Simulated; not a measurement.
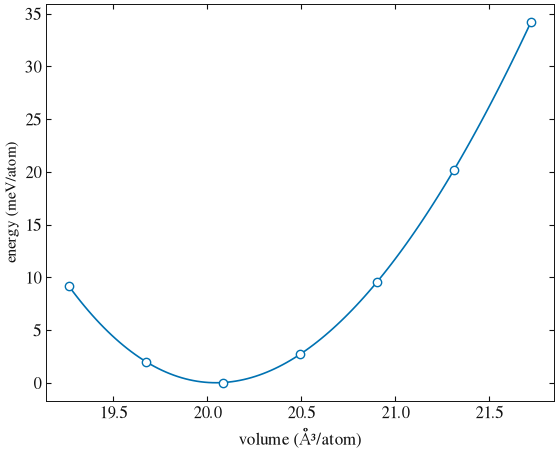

Plotted: energy against volume for AlP, space group P6_3mc (No. 186).

Structure:
```cif
data_structure
_symmetry_space_group_name_H-M 'P 1'
_symmetry_Int_Tables_number 1
_cell_length_a 3.8635
_cell_length_b 3.8635
_cell_length_c 6.3414
_cell_angle_alpha 90.000
_cell_angle_beta 90.000
_cell_angle_gamma 120.000
_cell_volume 81.97
loop_
_atom_site_label
_atom_site_type_symbol
_atom_site_fract_x
_atom_site_fract_y
_atom_site_fract_z
_atom_site_occupancy
P1 P 0.66667 0.33333 0.87493 1
P2 P 0.33333 0.66667 0.37493 1
Al1 Al 0.66667 0.33333 0.50007 1
Al2 Al 0.33333 0.66667 0.00007 1
```

Calculation: all-electron LAPW DFT, no spin polarisation; energies at scaled volumes of the given cell, shape and fractions fixed, counted from the fit's minimum, third-order Birch-Murnaghan fit. Level: LDA.

| setting | value |
| --- | --- |
| k mesh | 8×8×4 |
| occupations | Fermi–Dirac |
| smearing width | 0.05 eV |
| potentials | all electron LAPW, scalar relativistic |
| program settings | basis error eV/atom 0.002 |

This calculation gives: equilibrium volume 20.05 Å³/atom and bulk modulus 89.7 GPa.

Now Al is replaced by Ga on all its sites, which gives GaP in the same structure. Predict the effect.

The equilibrium volume falls from 20.05 to 19.58 Å³/atom (−2.3 %) and the bulk modulus hardly changes (89.7 and 89.8 GPa).

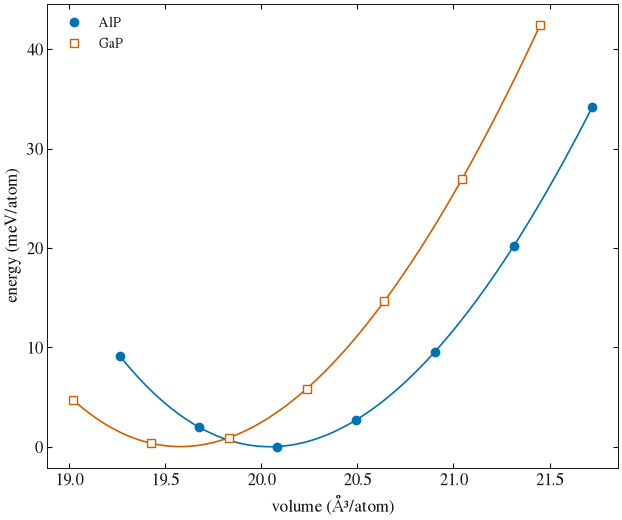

The two results together.

For both, limits of the calculation: the atomic fractions, and in a volume scan the shape, are frozen while scaling, which makes layered, chain and framework solids too stiff.

V0 and the bulk modulus come from third-order Birch–Murnaghan fits.

Run times: of two timed runs behind this (LDA equation of state; inputs of 4 atoms), the shorter needed 2.3 min of wall time and the longer 6.3 min, on 2 threads of Arm Neoverse V1 or Intel Xeon at 2.5 GHz (Skylake/Cascade Lake). The hosts were shared, so the times are rough. The program was a development build.
